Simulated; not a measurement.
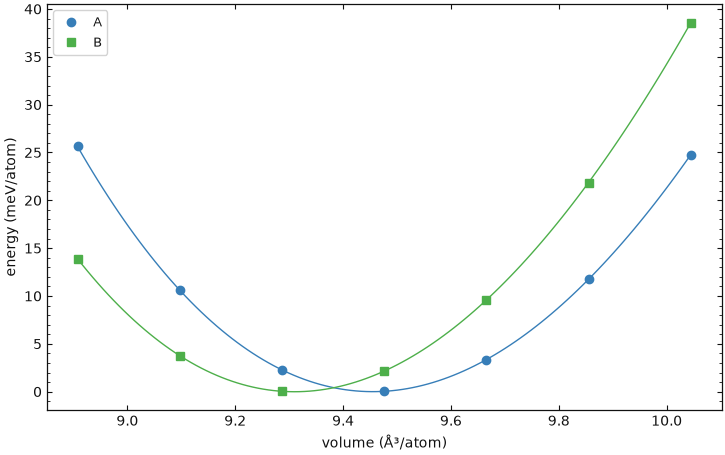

The figure compares two calculations of the energy against volume, each curve from its own zero. The first is for BN, space group Fmm2 (No. 42).

The cell holds 2 atoms.

How it was computed, with an electronic-structure code: all-electron LAPW DFT, no spin polarisation; energies at scaled volumes of the given cell, shape and fractions fixed, counted from the fit's minimum, third-order Birch-Murnaghan fit. Level: LDA.

k mesh 13×13×13; occupations Fermi–Dirac; smearing width 0.05 eV; potentials all electron LAPW, scalar relativistic; program settings basis error eV/atom 0.001.

In the second, the level changes from LDA to r2SCAN.

Q: Which of A and B is the second calculation, and what did the change do?

A: A. The equilibrium volume rises from 9.31 to 9.46 Å³/atom (+1.6 %) and the bulk modulus hardly changes (239 and 237 GPa).

For both, limits of the calculation: shape and atomic fractions are frozen while scaling, which makes layered, chain and framework solids too stiff.

V0 and the bulk modulus come from third-order Birch–Murnaghan fits.

Wall times with 2 atoms in the input: LDA equation of state, 6.8 min; r2SCAN equation of state, 7.1 min. They ran on one thread of Intel Xeon at 2.7 GHz. This isn't a like-for-like benchmark. The hosts were shared, so the times are rough. The program was a development build.
